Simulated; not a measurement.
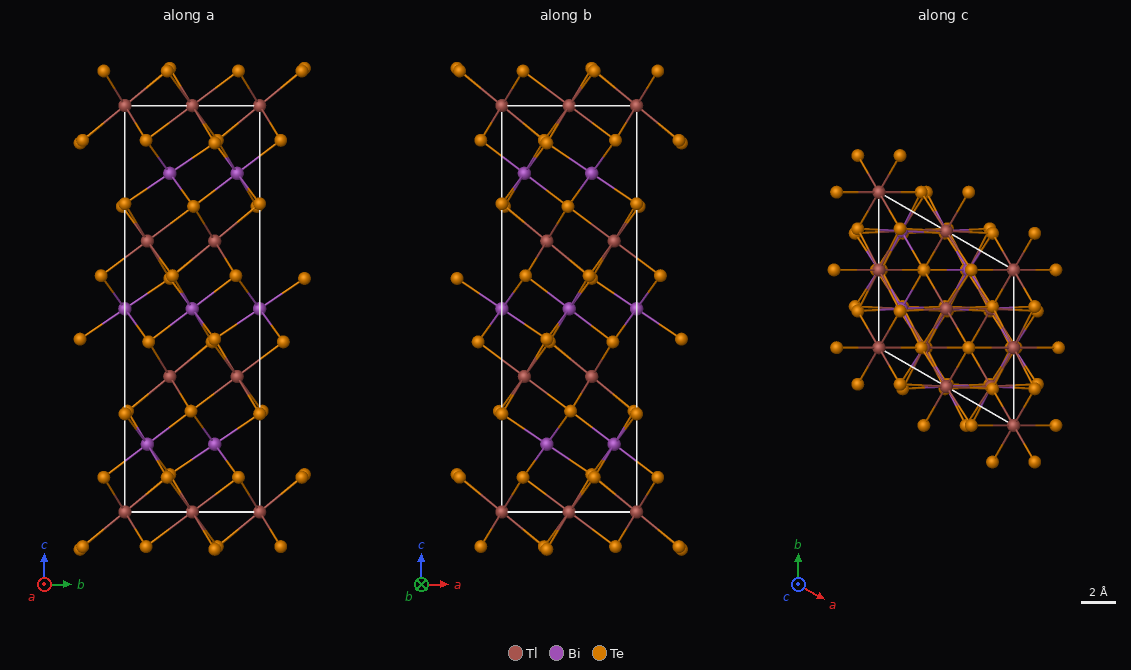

A ball-and-stick rendering, viewed along the a axis, along the b axis and along the c axis. The drawn cell (a repeat of the simulation cell) is outlined; an atom on or near a face, edge or corner is repeated at each equivalent position. A few atoms beyond the faces are included.

The box has a = 9.168 Å, b = 9.168 Å, c = 23.953 Å, α = 90.00°, β = 90.00°, γ = 120.00°.

The composition is Tl₄Bi₃Te₈.

What lies around Tl?

Answer. Six Te in a distorted octahedral arrangement at about 3.2 to 3.4 Å.

To which atoms is each Bi bonded?

Answer. Six Te in an octahedral arrangement at about 3.2 Å.

What is the topology of the bonding, in broad terms?

Answer. The bonds build a three-dimensional framework.

Origin of the cell: a structure as deposited in the Crystallography Open Database. Later steps of the study changed the cell or its atoms. It was set up as input for a calculation with the program.

Timing: the PBE path search behind this (15 atoms in its input) was stopped at its time limit after 32 min of wall time on 4 threads of Arm Neoverse V1, with a peak memory of 5.9 GiB. The host was shared, so the time is rough. The program was a development build.
